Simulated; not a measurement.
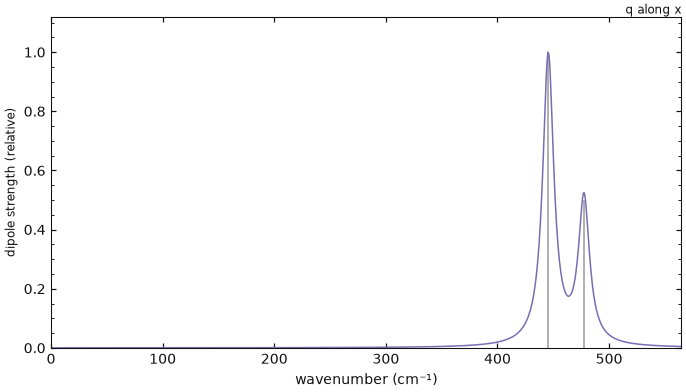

Computed with an electronic-structure code: optical phonons of an insulator on the approach to the zone centre along x, y and z with the field of polar modes, imaginary frequencies are negative; plane waves with PAW datasets. Level: PBE, no spin polarisation.

```
    setting     value
wave cutoff    420 eV
     k mesh  10×10×10
occupations     fixed
   pressure    50 GPa
```

Starting cell:
```
CELL_PARAMETERS angstrom
0.00000 2.43068 2.43068
2.43068 0.00000 2.43068
2.43068 2.43068 0.00000
ATOMIC_POSITIONS crystal
Zn 0.00000 0.00000 0.00000
S 0.75000 0.75000 0.75000
```

Caption: Polar optical modes, transverse and longitudinal, approaching the zone centre along x for ZnS, space group F-43m (No. 216). Lines are broadened by Lorentzians of 12 cm⁻¹ full width; the spectrum is scaled to its strongest line.

The transverse (TO, twofold) lines lie at 445.5 and the longitudinal (LO) ones at 477.5 cm⁻¹, the same along x, y and z by the cubic symmetry.

Timing: the PBE phonon run behind this took 51 s (wall time) on one thread of Arm Neoverse V2, with a peak memory of 0.55 GiB. The host was shared with other jobs. The program was a development build.
